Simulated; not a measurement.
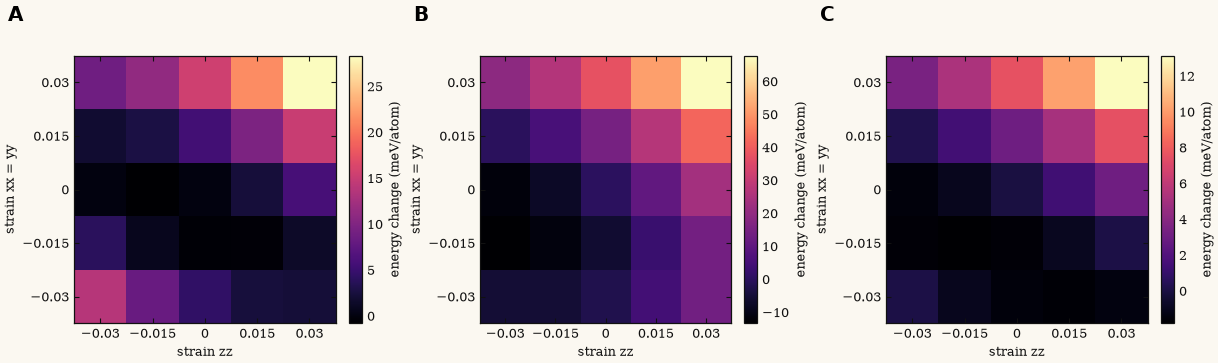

Each panel shows the map of the energy change over strain zz and strain xx = yy for one of these solids: Na, Im-3m (No. 229), 38.0 Å³/atom; Sc, P6_3/mmc (No. 194), 25.0 Å³/atom; SrCd, Pm-3m (No. 221), 32.1 Å³/atom.

Method: biaxial strain in the xy plane and strain along z of a crystal, fractional coordinates fixed, by plane-wave density functional theory with PAW datasets, free energies less that of the undisturbed cell, pressure positive in compression. Level: PBEsol, no spin polarisation.

### Match the panels to the solids.

A is SrCd (energy change from −0.81 meV/atom to 28.36 meV/atom); B is Sc (energy change from −13.36 meV/atom to 67.84 meV/atom); C is Na (energy change from −1.81 meV/atom to 13.14 meV/atom).

For Na, limits of the calculation: reference crystal is not relaxed.

For Sc, limits of the calculation: reference crystal is not relaxed.

For SrCd, limits of the calculation: reference crystal is not relaxed.

Run times: 75 of the runs behind this (PBEsol single point) took 2.3 to 17 s of wall time each (median 7.1 s), on one thread of Arm Neoverse V1 or Arm Neoverse V2. The hosts were shared with other jobs. The program was a development build.
